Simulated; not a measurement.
# LiGe: one candidate structure, part 2 of 3

Where does LiGe go from the start given, structure listed in a database for this formula (I4_1/amd, No. 141)?

DFT PBE, scalar-relativistic, plane waves, PAW. The steps go on from the part before.

**3. Full relaxation**

File input.yaml:

```yaml
crystal:
  lattice:
    - [-2.015692228, 2.015692228, 11.5068978738]
    - [2.015692228, -2.015692228, 11.5068978738]
    - [2.015692228, 2.015692228, -11.5068978738]
  atoms:
    - { symbol: Li, position: [0.0, 0.0, 0.0] }
    - { symbol: Li, position: [0.75, 0.25, 0.5] }
    - { symbol: Li, position: [0.58734543, 0.08734543, 0.5] }
    - { symbol: Li, position: [0.83734543, 0.83734543, 0.0] }
    - { symbol: Li, position: [0.16265457, 0.16265457, 0.0] }
    - { symbol: Li, position: [0.91265457, 0.41265457, 0.5] }
    - { symbol: Ge, position: [0.25, 0.75, 0.5] }
    - { symbol: Ge, position: [0.5, 0.5, 0.0] }
    - { symbol: Ge, position: [0.42376955, 0.92376955, 0.5] }
    - { symbol: Ge, position: [0.67376955, 0.67376955, 0.0] }
    - { symbol: Ge, position: [0.32623045, 0.32623045, 0.0] }
    - { symbol: Ge, position: [0.07623045, 0.57623045, 0.5] }
basis:
  ecutwfc: 420
kpoints:
  mp_grid: { grid: [14, 14, 14] }
hamiltonian:
  xc: pbe
scf:
  occupations: { method: gaussian, width: 0.1 }
output:
  forces: true
  stress: true
  eigenvalues: true
relax:
  adjacent_minimum: "off"
  f_tol: 0.01
  max_steps: 80
  cell: { stress_tol: 0.05 }
```

Started as:

```sh
dft run input.yaml --threads 1 --pin off --max-ram 2560MiB --backend cpu --events-out ev --progress --plain --runs-dir out
```

Output:

```text
Warning: RAYON_NUM_THREADS=1 ignored (pool sized by the plan → 1); use --threads N
basis.fft_grid_basis auto: the FFT boxes are laid along the combinations [[1, 0, 1], [0, 1, 1], [0, 0, 1]] of the cell's own vectors, 4.031, 4.031 and 11.855 Å long. The dense box has 27×27×80 points. Along the cell's own vectors, as sized, it would have 80×80×80, 8.78 times as many. Of the 16 symmetry operations that the crystal satisfies within crystal.symmetry.tolerance (time reversal apart; of a slab, those that keep its plane) the dense box along the cell's own vectors carries 16, and the one as laid loses 14 of those. basis.fft_grid_basis: typed keeps the cell's own vectors: state it where this run's energies or levels are differenced outside the engine with another run's, or held beside a run that keeps those vectors.
Engine: dft, x86_64-unknown-linux-gnu
Pseudopotentials: kind: paw
Pseudopotential: Li, paw, valence charge 3, recommended cutoff 420 eV (normal), Li.paw
Pseudopotential: Ge, paw, valence charge 14, recommended cutoff 420 eV (normal), Ge.paw
Functional definition: PBE
  parameter kappa = 0.804
  parameter beta = 0.06672455060314922
  exchange = pbe_x(kappa = kappa, mu = beta*pi^2/3)
  correlation = pbe_c(beta = beta)
Crystal: 12 atoms, lattice volume = 187.011 Å³
Basis set: ecut = 420 eV, 3651 PW (Γ), FFT grids on a1+a3, a2+a3, a3, exchange–correlation on 54×54×160 points (8 copies of the dense FFT grid, shifted against one another)
Bands: 63, of which v1, the nominal top of the filled ones, is band 51 counted from 1 (50 counted from 0)
Symmetry: 16 space group operations
Space group: I41/amd (ITA 141), of the structure as read, at distance tolerance 5.7e-5 Å
k-points: 244 of 2744
Non-local potential: Li, projectors of the file, l = 0: 3, l = 1: 2, l = 2: 1
Non-local potential: Ge, projectors of the file, l = 0: 2, l = 1: 2, l = 2: 3, l = 3: 1
PAW form: soft (Blöchl's): semilocal exchange-correlation on the pseudo side does not see the compensation charge
PAW one-centre angular grid: Li, 110 points (default); XC on 64 Gauss nodes
PAW one-centre angular grid: Ge, 590 points (default); XC on 64 Gauss nodes
Initial density: superposition of atomic densities (neutral atoms: chi_scale 0, normalization atom), corrected by the library's trained network
Initial wavefunctions: pseudopotential atomic-orbital guess
Functional: x = pbe(κ = 0.804, μ = 0.2195149727645171), c = pbe(β = 0.06672455060314922)
SCF iter   1: F=—  HF=-27001.367960 eV  |F-HF|=—  |Δ(HF+E_count)|=         —  Δρ=1.88e-3  dr2=1.66e-2  ethr=1.77e-3  ⟨swp⟩=6.6  Hψ=58536  notcnv=0  defer=117
preconditioner: auto → Kerker (q_TF=auto, 2.466 Å⁻¹)  [metal: Δε(μ)=0.009 eV  Ē_g=21.022 eV  σ=0.100 eV  W_gap=0.05  n_scr=60 (ndim 8)  ℏωp=25.8 eV  f_vac=0.000  D(μ)=2.38/eV (n_scr^D=4)]
SCF iter   2: F=—  HF=-27001.363299 eV  |F-HF|=—  |Δ(HF+E_count)|=   4.66e-3  Δρ=1.23e-3  dr2=6.50e-3  ethr=1.63e-5  ⟨swp⟩=1.1  Hψ=17825  notcnv=0  defer=173
SCF iter   3: F=—  HF=-27001.362834 eV  |F-HF|=—  |Δ(HF+E_count)|=   4.65e-4  Δρ=7.18e-4  dr2=8.71e-4  ethr=6.37e-6  ⟨swp⟩=2.0  Hψ=25050  notcnv=0  defer=173
SCF iter   4: F=—  HF=-27001.361902 eV  |F-HF|=—  |Δ(HF+E_count)|=   9.32e-4  Δρ=2.68e-4  dr2=1.45e-4  ethr=8.54e-7  ⟨swp⟩=2.0  Hψ=25044  notcnv=0  defer=173
SCF iter   5: F=—  HF=-27001.361836 eV  |F-HF|=—  |Δ(HF+E_count)|=   6.59e-5  Δρ=8.13e-5  dr2=2.04e-5  ethr=1.42e-7  ⟨swp⟩=2.0  Hψ=25045  notcnv=0  defer=173
SCF iter   6: F=—  HF=-27001.361863 eV  |F-HF|=—  |Δ(HF+E_count)|=   2.64e-5  Δρ=3.86e-5  dr2=3.64e-6  ethr=2.00e-8  ⟨swp⟩=2.0  Hψ=25047  notcnv=0  defer=173
SCF iter   7: F=—  HF=-27001.361860 eV  |F-HF|=—  |Δ(HF+E_count)|=   2.68e-6  Δρ=1.96e-5  dr2=7.34e-7  ethr=3.57e-9  ⟨swp⟩=2.0  Hψ=25048  notcnv=0  defer=173
SCF iter   8: F=-27001.361860 eV  HF=-27001.361860 eV  |F-HF|=4.54e-8  |Δ(HF+E_count)|=   1.56e-7  Δρ=4.91e-6  dr2=5.88e-8  ethr=9.80e-11  ⟨swp⟩=7.1  Hψ=68363  notcnv=0
SCF 1 converged in 8 iterations: F = -27001.361860 eV  dr2 = 5.88e-8
relax step   1: F+E_penalty+E_count = -27001.36185971 eV  Δ(F+E_penalty+E_count) = +0.000e0 eV  max|allowed force component| = 1.892e-1 eV/Å  Δτ_max = 0.0000 Å  P = +1.677 GPa  Ω = 187.011 Å³  (8 SCF iters, dr2 threshold 1.00e-7 eV, accepted)
Crystal: 12 atoms, lattice volume = 193.962 Å³
Basis set: ecut = 420 eV, 3811 PW (Γ), FFT grids on a1+a3, a2+a3, a3, exchange–correlation on 54×54×160 points (8 copies of the dense FFT grid, shifted against one another)
Initial density: handed on by an earlier stage of this run
Initial wavefunctions: those handed on with the density
iter 1 solved again at ethr=4.57e-6 eV; its pass at ethr=3.10e-3 eV (dr2=4.66e-3 eV) is discarded
SCF iter   1: F=—  HF=-27001.398984 eV  |F-HF|=—  |Δ(HF+E_count)|=         —  Δρ=1.96e-3  dr2=4.72e-3  ethr=4.57e-6  ⟨swp⟩=1.7  Hψ=65289  notcnv=0
preconditioner: auto → Kerker (q_TF=auto, 2.451 Å⁻¹)  [metal: Δε(μ)=0.001 eV  Ē_g=20.922 eV  σ=0.100 eV  W_gap=0.01  n_scr=60 (ndim 8)  ℏωp=25.3 eV  f_vac=0.000  D(μ)=2.60/eV (n_scr^D=4)]
SCF iter   2: F=—  HF=-27001.398233 eV  |F-HF|=—  |Δ(HF+E_count)|=   7.51e-4  Δρ=1.12e-3  dr2=1.99e-3  ethr=4.57e-6  ⟨swp⟩=1.0  Hψ=15375  notcnv=0
SCF iter   3: F=—  HF=-27001.397845 eV  |F-HF|=—  |Δ(HF+E_count)|=   3.87e-4  Δρ=2.09e-4  dr2=1.19e-4  ethr=1.95e-6  ⟨swp⟩=2.0  Hψ=18253  notcnv=0
SCF iter   4: F=—  HF=-27001.397805 eV  |F-HF|=—  |Δ(HF+E_count)|=   4.07e-5  Δρ=1.07e-4  dr2=2.85e-5  ethr=1.16e-7  ⟨swp⟩=2.0  Hψ=26321  notcnv=0
SCF iter   5: F=—  HF=-27001.397796 eV  |F-HF|=—  |Δ(HF+E_count)|=   9.22e-6  Δρ=3.06e-5  dr2=3.01e-6  ethr=2.79e-8  ⟨swp⟩=2.0  Hψ=26199  notcnv=0
SCF iter   6: F=-27001.397795 eV  HF=-27001.397795 eV  |F-HF|=4.68e-8  |Δ(HF+E_count)|=   1.59e-7  Δρ=7.94e-6  dr2=1.12e-7  ethr=1.18e-9  ⟨swp⟩=6.0  Hψ=57284  notcnv=0
SCF 2 converged in 6 iterations: F = -27001.397795 eV  dr2 = 1.12e-7
relax step   2: F+E_penalty+E_count = -27001.39779532 eV  Δ(F+E_penalty+E_count) = -3.594e-2 eV  max|allowed force component| = 2.574e-2 eV/Å  Δτ_max = 0.0158 Å  P = -0.284 GPa  Ω = 193.962 Å³  energy of the carried Pulay correction = -8.576e-4 eV  (6 SCF iters, dr2 threshold 1.20e-6 eV, accepted)
Crystal: 12 atoms, lattice volume = 192.634 Å³
Basis set: ecut = 420 eV, 3771 PW (Γ), FFT grids on a1+a3, a2+a3, a3, exchange–correlation on 54×54×160 points (8 copies of the dense FFT grid, shifted against one another)
iter 1 solved again at ethr=1.39e-6 eV; its pass at ethr=3.10e-3 eV (dr2=1.41e-3 eV) is discarded
SCF iter   1: F=—  HF=-27001.400576 eV  |F-HF|=—  |Δ(HF+E_count)|=         —  Δρ=1.08e-3  dr2=1.49e-3  ethr=1.39e-6  ⟨swp⟩=2.9  Hψ=62956  notcnv=0
preconditioner: auto → Kerker (q_TF=auto, 2.454 Å⁻¹)  [metal: Δε(μ)=0.001 eV  Ē_g=20.921 eV  σ=0.100 eV  W_gap=0.01  n_scr=60 (ndim 8)  ℏωp=25.4 eV  f_vac=0.000  D(μ)=2.56/eV (n_scr^D=4)]
SCF iter   2: F=—  HF=-27001.400444 eV  |F-HF|=—  |Δ(HF+E_count)|=   1.32e-4  Δρ=5.86e-4  dr2=5.95e-4  ethr=1.39e-6  ⟨swp⟩=1.0  Hψ=15372  notcnv=0
SCF iter   3: F=—  HF=-27001.400346 eV  |F-HF|=—  |Δ(HF+E_count)|=   9.78e-5  Δρ=1.01e-4  dr2=2.92e-5  ethr=5.83e-7  ⟨swp⟩=2.0  Hψ=17383  notcnv=0
SCF iter   4: F=—  HF=-27001.400328 eV  |F-HF|=—  |Δ(HF+E_count)|=   1.83e-5  Δρ=6.04e-5  dr2=7.91e-6  ethr=2.86e-8  ⟨swp⟩=2.0  Hψ=26344  notcnv=0
SCF iter   5: F=—  HF=-27001.400327 eV  |F-HF|=—  |Δ(HF+E_count)|=   1.22e-6  Δρ=1.70e-5  dr2=9.11e-7  ethr=7.76e-9  ⟨swp⟩=3.0  Hψ=28134  notcnv=0
SCF iter   6: F=-27001.400327 eV  HF=-27001.400327 eV  |F-HF|=3.71e-8  |Δ(HF+E_count)|=   2.37e-8  Δρ=3.94e-6  dr2=4.73e-8  ethr=3.26e-10  ⟨swp⟩=5.5  Hψ=52263  notcnv=0
SCF 3 converged in 6 iterations: F = -27001.400327 eV  dr2 = 4.73e-8
relax step   3: F+E_penalty+E_count = -27001.40032686 eV  Δ(F+E_penalty+E_count) = -2.532e-3 eV  max|allowed force component| = 7.308e-3 eV/Å  Δτ_max = 0.0121 Å  P = -0.007 GPa  Ω = 192.634 Å³  energy of the carried Pulay correction = -6.962e-4 eV  (6 SCF iters, dr2 threshold 3.32e-7 eV, accepted)
Basis set: ecut = 420 eV, 3771 PW (Γ), FFT grids on a1+a3, a2+a3, a3, exchange–correlation on 60×60×162 points (8 copies of the dense FFT grid, shifted against one another)
Initial wavefunctions: pseudopotential atomic-orbital guess (no wavefunctions were taken with the density)
iter 1 solved again at ethr=2.11e-7 eV; its pass at ethr=3.10e-3 eV (dr2=2.15e-4 eV) is discarded
SCF iter   1: F=—  HF=-27001.385901 eV  |F-HF|=—  |Δ(HF+E_count)|=         —  Δρ=9.83e-4  dr2=4.21e-5  ethr=2.11e-7  ⟨swp⟩=2.5  Hψ=90761  notcnv=0
preconditioner: auto → Kerker (q_TF=auto, 2.454 Å⁻¹)  [metal: Δε(μ)=0.001 eV  Ē_g=20.928 eV  σ=0.100 eV  W_gap=0.01  n_scr=60 (ndim 8)  ℏωp=25.4 eV  f_vac=0.000  D(μ)=2.56/eV (n_scr^D=4)]
SCF iter   2: F=—  HF=-27001.397241 eV  |F-HF|=—  |Δ(HF+E_count)|=   1.13e-2  Δρ=4.98e-4  dr2=1.00e-5  ethr=4.13e-8  ⟨swp⟩=2.0  Hψ=18729  notcnv=0
SCF iter   3: F=—  HF=-27001.401002 eV  |F-HF|=—  |Δ(HF+E_count)|=   3.76e-3  Δρ=2.44e-5  dr2=7.72e-8  ethr=9.83e-9  ⟨swp⟩=2.0  Hψ=17542  notcnv=0
SCF iter   4: F=—  HF=-27001.401011 eV  |F-HF|=—  |Δ(HF+E_count)|=   9.56e-6  Δρ=2.54e-6  dr2=1.44e-8  ethr=7.57e-11  ⟨swp⟩=2.0  Hψ=26346  notcnv=0
SCF iter   5: F=—  HF=-27001.401011 eV  |F-HF|=—  |Δ(HF+E_count)|=   8.52e-9  Δρ=1.28e-6  dr2=6.77e-9  ethr=1.42e-11  ⟨swp⟩=2.0  Hψ=23456  notcnv=0
SCF iter   6: F=—  HF=-27001.401011 eV  |F-HF|=—  |Δ(HF+E_count)|=   1.10e-9  Δρ=2.42e-7  dr2=1.23e-10  ethr=6.64e-12  ⟨swp⟩=2.0  Hψ=19025  notcnv=0
SCF iter   7: F=-27001.401011 eV  HF=-27001.401011 eV  |F-HF|=1.09e-11  |Δ(HF+E_count)|=  5.09e-11  Δρ=8.24e-8  dr2=2.20e-11  ethr=1.00e-12  ⟨swp⟩=4.6  Hψ=47044  notcnv=0
SCF 4 converged in 7 iterations: F = -27001.401011 eV  dr2 = 2.20e-11
relax step   4: F+E_penalty+E_count = -27001.40101137 eV  Δ(F+E_penalty+E_count) = -6.845e-4 eV  max|allowed force component| = 7.362e-3 eV/Å  Δτ_max = 0.0000 Å  P = -0.007 GPa  Ω = 192.634 Å³  stress off target by 2.45e-2 GPa  SCF on the basis re-selected at this cell (its energy is not comparable with the rows above)  (7 SCF iters)
basis re-selected at this cell: Δ(F+E_penalty+E_count) = -6.845e-4 eV, ΔP = +0.001 GPa vs the last step (what re-selecting the basis moved, of the pressure what is left beyond the Pulay correction that the steps carried, after the strain that the cell walked since its last selection, with what the two solves' SCF thresholds leave and, on support functions, any second-order correction that the steps lacked; it is no measure of the basis error at this ecutwfc). The dense FFT grid was sized anew with the basis: this SCF ran on 30×30×81 points, the steps before it on 27×27×80, so part of this shift can come from that change (see relax.cell in the input reference). This SCF's stress stands 2.45e-2 GPa from its target on what of the cell is left free (relax.cell.stress_tol is 5.00e-2 GPa) and its largest allowed force component is 7.36e-3 eV/Å (relax.f_tol is 1.00e-2 eV/Å): within both
SCF converged after 7 iterations
Free energy (F): -27001.401011 eV
Harris-Foulkes:  -27001.401011 eV  (|F-HF|=1.09e-11)
Internal energy: -27001.388225 eV  (E = F + TS)
E sigma→0 (E₀):  -27001.394618 eV
Entropy (-TS):   -0.012786 eV (-1.066 meV/atom)
Fermi energy:    7.595874 eV
--- Per-component energies (eV) ---
  E_band       = -1389.885139
  E_kinetic    = 798.347064
  E_local      = -15432.234822  (includes V_loc(G=0)·N_el)
  E_nonlocal   = 2300.832419
  E_hartree    = 6675.214215
  E_xc         = -519.382599
  E_vxc        = -472.502137  (∫ρ·V_xc dr)
  E_paw        = -12234.804146  (= ΣΔE_a)
  E_vpaw       = -1934.758235  (= ΣTr[D̂ρ^β])
  E_aug_tail   = 0.002545  (compensation charges beyond the density's cutoff)
  E_ewald      = -8589.362902
  E_smearing   = -0.012786  (= −TS)
  E_closure    = 0.000000  (closes the sum)
  Σ components = -27001.401011   (vs F -27001.401011, Δ=0.00e0)
--- Forces (eV/Å), atoms counted from 1 ---
  atom   1  Li     0.00000000     0.00000000     0.00000000
  atom   2  Li     0.00000000     0.00000000     0.00000000
  atom   3  Li     0.00000000     0.00000000     0.00736233
  atom   4  Li     0.00000000    -0.00000000     0.00736233
  atom   5  Li    -0.00000000    -0.00000000    -0.00736233
  atom   6  Li     0.00000000    -0.00000000    -0.00736233
  atom   7  Ge     0.00000000    -0.00000000     0.00000000
  atom   8  Ge     0.00000000     0.00000000     0.00000000
  atom   9  Ge     0.00000000     0.00000000    -0.00492304
  atom  10  Ge     0.00000000     0.00000000    -0.00492304
  atom  11  Ge     0.00000000    -0.00000000     0.00492304
  atom  12  Ge    -0.00000000    -0.00000000     0.00492304
  max |Σ_I F_I| component: 2.28e-18 eV/Å
--- Stress (GPa, compression-positive) ---
        0.002058       0.000000       0.000000
        0.000000       0.002058       0.000000
        0.000000      -0.000000      -0.024488
  P = ⅓ Tr σ = -0.0068 GPa (-0.068 kbar)
--- Band table (eV; the first three rows and the last of 244) ---
  k-point 0: bands = ["-38.8626", "-38.8622", "-38.8395", "-38.8391", "-38.6482", "-38.6482", "-16.9831", "-16.9831", "-16.9716", "-16.9716", "-16.9561", "-16.9510", "-16.9429", "-16.9423", "-16.9282", "-16.9278", "-16.8335", "-16.8141", "-16.8105", "-16.8105", "-16.8057", "-16.7908", "-16.7739", "-16.7705", "-16.7705", "-16.7692", "-16.7622", "-16.7582", "-16.7578", "-16.7548", "-16.7548", "-16.7521", "-16.7521", "-16.7483", "-16.7344", "-16.7259", "-3.7588", "-3.1062", "-2.3827", "-0.2740", "0.5881", "3.5239", "5.2663", "5.2663", "5.4581", "5.4799", "5.4799", "7.5385", "7.5385", "7.5864", "7.8189", "7.8189", "7.9963", "8.6480", "9.4494", "10.1533", "10.5398", "10.5461", "11.1987", "11.1987", "11.5397", "11.9802", "11.9802"]
  k-point 1: bands = ["-38.8623", "-38.8619", "-38.8398", "-38.8394", "-38.6482", "-38.6481", "-16.9824", "-16.9816", "-16.9714", "-16.9710", "-16.9551", "-16.9502", "-16.9425", "-16.9419", "-16.9283", "-16.9281", "-16.8335", "-16.8144", "-16.8126", "-16.8103", "-16.8059", "-16.7916", "-16.7738", "-16.7707", "-16.7705", "-16.7695", "-16.7633", "-16.7597", "-16.7572", "-16.7556", "-16.7550", "-16.7524", "-16.7520", "-16.7468", "-16.7333", "-16.7257", "-3.6963", "-3.0427", "-2.3306", "-0.2497", "0.6188", "3.1786", "4.9900", "5.0852", "5.2164", "5.5747", "5.6939", "7.0461", "7.0514", "7.0843", "7.6676", "8.3045", "8.6197", "9.1980", "9.8652", "10.3231", "10.5996", "10.8895", "10.8940", "10.9719", "11.5706", "11.6550", "11.8369"]
  k-point 2: bands = ["-38.8613", "-38.8610", "-38.8405", "-38.8402", "-38.6482", "-38.6481", "-16.9803", "-16.9775", "-16.9707", "-16.9694", "-16.9523", "-16.9479", "-16.9413", "-16.9410", "-16.9288", "-16.9287", "-16.8332", "-16.8181", "-16.8152", "-16.8097", "-16.8068", "-16.7941", "-16.7734", "-16.7714", "-16.7713", "-16.7705", "-16.7669", "-16.7642", "-16.7565", "-16.7560", "-16.7536", "-16.7531", "-16.7515", "-16.7441", "-16.7307", "-16.7253", "-3.5098", "-2.8537", "-2.1771", "-0.1879", "0.6996", "2.5141", "4.4768", "4.5523", "4.6819", "5.9183", "6.0090", "6.2504", "6.3019", "6.4591", "7.4521", "9.0926", "9.1910", "9.6271", "9.7803", "10.2099", "10.7122", "10.9656", "11.3840", "11.5834", "11.8186", "11.8504", "11.8555"]
  k-point 243: bands = ["-38.8624", "-38.8624", "-38.8393", "-38.8393", "-38.6482", "-38.6482", "-16.9830", "-16.9830", "-16.9716", "-16.9716", "-16.9537", "-16.9537", "-16.9425", "-16.9425", "-16.9280", "-16.9280", "-16.8263", "-16.8263", "-16.8107", "-16.8107", "-16.7956", "-16.7956", "-16.7720", "-16.7720", "-16.7665", "-16.7665", "-16.7621", "-16.7621", "-16.7596", "-16.7596", "-16.7541", "-16.7541", "-16.7486", "-16.7486", "-16.7292", "-16.7292", "-3.5377", "-3.5377", "-1.4979", "-1.4979", "2.1306", "2.1306", "5.0955", "5.0955", "5.9187", "5.9187", "6.5898", "6.5898", "6.6310", "6.6310", "8.4183", "8.4183", "9.1255", "9.1255", "9.6744", "9.6744", "9.8669", "9.8669", "11.1656", "11.1656", "11.4763", "11.4763", "12.7499"]
--- Relaxed structure (3 steps of the walk, 3 accepted, 1 SCFs on fresh bases) ---
  F+E_penalty+E_count = -27001.40101137 eV   max|allowed force component| = 7.362e-3 eV/Å   (the final SCF, on the basis selected at the relaxed cell)
  cell:  # Å, volume = 192.6345 Å³
    - [-2.0329322778406187, 2.0329322778406187, 11.65274479986599]
    - [2.0329322778406187, -2.0329322778406187, 11.65274479986599]
    - [2.0329322778406187, 2.0329322778406187, -11.65274479986599]
  atoms:
    - { symbol: Li, position: [7.581230084838994e-37, -1.7751741829423e-35, -1.69936188209391e-35] }
    - { symbol: Li, position: [0.75, 0.25, 0.5] }
    - { symbol: Li, position: [0.5867469674725486, 0.08674696747254859, 0.5] }
    - { symbol: Li, position: [0.8367469674725484, 0.8367469674725484, -2.25920656528202e-35] }
    - { symbol: Li, position: [0.16325303252745138, 0.16325303252745138, 1.0998615338466418e-35] }
    - { symbol: Li, position: [0.9132530325274515, 0.41325303252745144, 0.5] }
    - { symbol: Ge, position: [0.25, 0.75, 0.5] }
    - { symbol: Ge, position: [0.5, 0.5, 6.893087661753608e-36] }
    - { symbol: Ge, position: [0.4226243087435423, 0.9226243087435423, 0.5] }
    - { symbol: Ge, position: [0.6726243087435423, 0.6726243087435423, 3.063983297364929e-35] }
    - { symbol: Ge, position: [0.3273756912564578, 0.3273756912564578, -5.715081140878619e-37] }
    - { symbol: Ge, position: [0.07737569125645781, 0.5773756912564578, 0.5] }
```

It took 6.7 min on 1 thread of Intel Xeon 6975P-C (Granite Rapids), shared host; peak memory 1.9 GiB.

Step by step:

| step | E - E(step 1) (eV/cell) | largest force component (eV/Å) | pressure (GPa) | volume (Å³) |
| --- | --- | --- | --- | --- |
| 1 | 0.0000 | 0.1892 | 1.68 | 187.01 |
| 2 | -0.0359 | 0.0257 | -0.28 | 193.96 |
| 3 | -0.0385 | 0.0073 | -0.01 | 192.63 |
| 4 | -0.0392 | 0.0074 | -0.01 | 192.63 |

Step 1 is the start. Step 4 repeats the geometry before it on a plane-wave basis chosen anew for that cell, so its energy need not be comparable with the rows above.

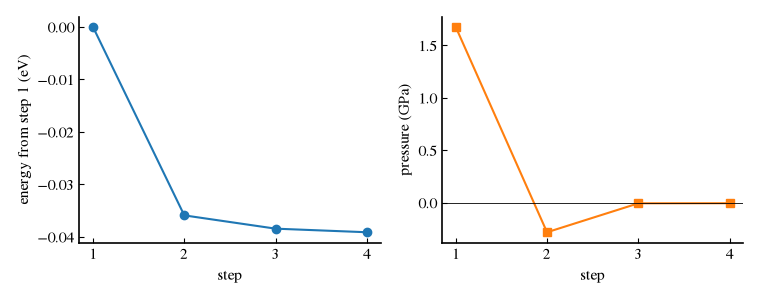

Energy and pressure along the relaxation.

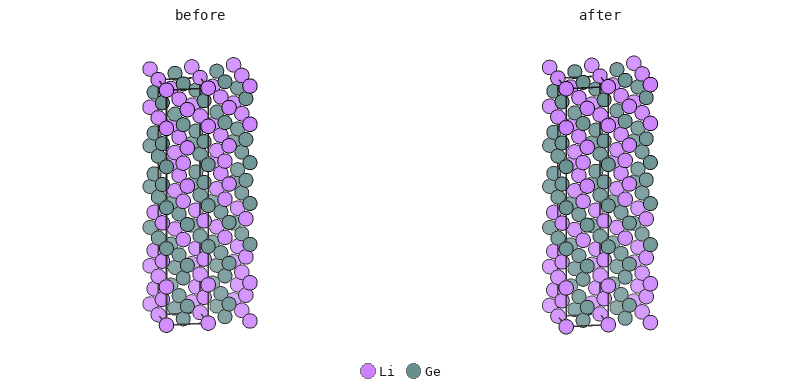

The structure before (left) and after (right) the relaxation, drawn at the same scale.

Lengths and angles in the start's conventional setting:

|  | before | after | change |
| --- | --- | --- | --- |
| a (Å) | 4.031 | 4.066 | +0.9 % |
| b (Å) | 4.031 | 4.066 | +0.9 % |
| c (Å) | 23.014 | 23.305 | +1.3 % |
| volume (Å³/atom) | 15.58 | 16.05 | +3.0 % |
| shortest distance (Å) | 2.658 | 2.704 | +1.7 % |
| space group (0.01 Å) | I4_1/amd | I4_1/amd | same |

The run keeps the 16 symmetry operations of the start, so it could not have lowered the symmetry.

(Part 2 of 3 ends here.)
